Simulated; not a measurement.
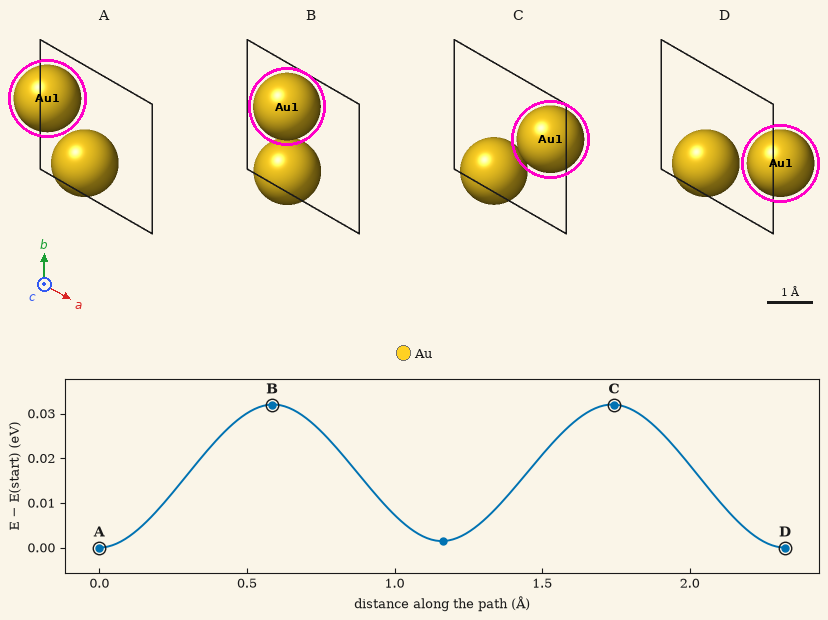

NEB run on a 2-atom cell of Au (set up in P6_3/mmc). Images are numbered from 0 (start) to 4 (end). Frames A to D are images 0, 1, 3, 4. A spheres-only model of the simulation cell (origin moved), seen along the c axis. The moving atom is ringed, with any periodic copies.

Method: DFT, PBE, all-electron LAPW, scalar-relativistic. Run with plane-wave cutoff 345 eV; k-point mesh 9 × 9 × 5; Fermi-Dirac smearing 0.05 eV; 3 movable images; climbing image.

Question: What happens along the path, and what is the barrier?

Answer: The path has more than one stage, and so few images may leave a stage unresolved. An Au atom travels furthest, 2.90 Å from end to end, along +a, on a path that bends up to 0.38 Å away from the straight line. At the highest image its nearest neighbour (Au) is 2.84 Å away, against 2.90 Å at the start, and the surrounding atoms stand up to 0.21 Å off the mean of their end positions. The two ends have the same energy, and the highest point, image 1, lies 0.032 eV above the start. The profile has 2 maxima (images 1, 3) with a dip at image 2 (0.001 eV), so the process runs in steps. The band converged in 5 iterations. The largest component of the band force went from 1 to 0.045 eV/Å. The climbing image converged on the top of the path.

The run took 54 min on 4 threads of Arm Neoverse N1, with other jobs on the host, peak memory 3 GiB.
